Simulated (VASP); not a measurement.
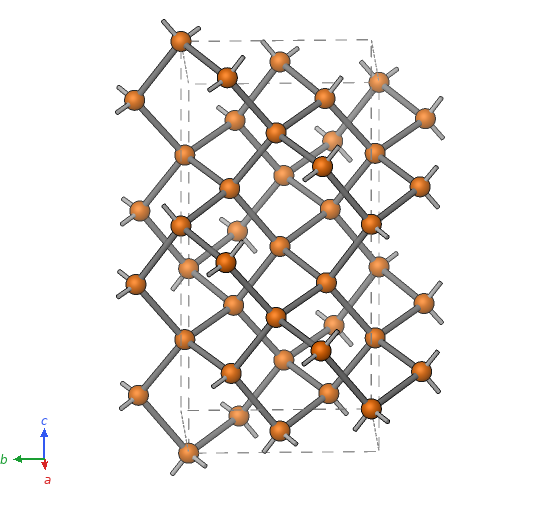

The picture shows a finite piece of the underlying net of a crystal structure, nodes on the atoms' positions. Nodes are coloured by topological kind. Edges to nodes outside the piece are drawn as stubs.

What net is this?

A uninodal 4-connected, three-periodic net. It is the dia net, known from diamond, zinc blende and cristobalite.

Give point symbol and coordination sequence.

6^6, sequence 4, 12, 24, 42.

Where the net comes from. Cu₃AsSe₄ (space group I-42m, No. 121). Coordinates: a cell listed in the Materials Project, as set up for an electronic-structure calculation. Bonds are taken as As–Se below 2.8 Å and Cu–Se below 2.7 Å; no other contact counts. The graph is simplified in the usual way: terminal and isolated atoms are pruned, two-connected atoms become edges. Se, As and Cu are 4-connected nodes.

Time and hardware: the PBE single point behind this (8 atoms in its input) took 6.8 min of wall time on one MPI rank of Intel Xeon Platinum 8488C (Sapphire Rapids). The command was `mpirun -np 1 vasp_std > vasp.out`. The host was shared, so the time is rough.
